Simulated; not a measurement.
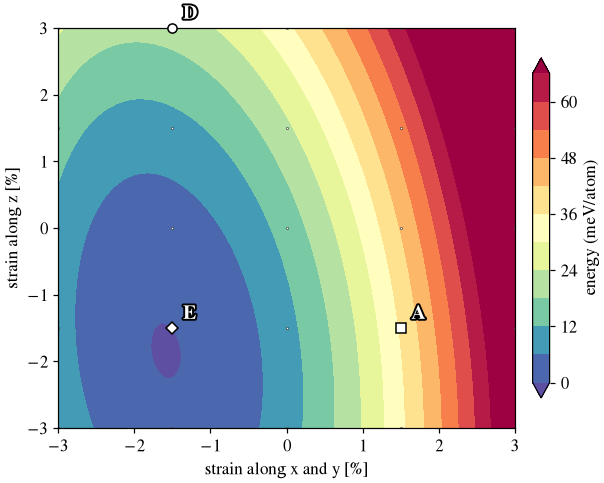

Al₂O₃ (P-6m2, No. 187; 5 atoms in the cell). The cell is strained homogeneously, by one strain along x and y and another along z, with fractional coordinates fixed (x along [1 0 0], z along [0 0 1] of the conventional cell). First axis: strain along x and y. Second axis: strain along z. The grid has 5 × 5 points. Points are written as (first, second). Energies: meV/atom, counted from the lowest grid point. The reference cell is the one listed in the database, not relaxed at this level. These are results of DFT LDA, scalar-relativistic, plane waves, PAW, not measurements. Settings: cutoff 420 eV, k-mesh 12×12×4 in the order of the run's cell vectors, gaussian smearing 0.05 eV, no spin polarisation.

In the figure: filled contours, dots at the grid points, one colour for all values above the top of the scale, lettered points. Between grid points the surface is interpolated.

What kind of point is each of A, E: minimum, saddle, maximum or slope?

Answer. A: on a slope; E: minimum. (In these two coordinates alone; a stationary point may lie a little off the grid point.)

Rank the lettered points by energy, lowest first.

Answer. E (0 meV/atom), D (21 meV/atom), A (37 meV/atom).
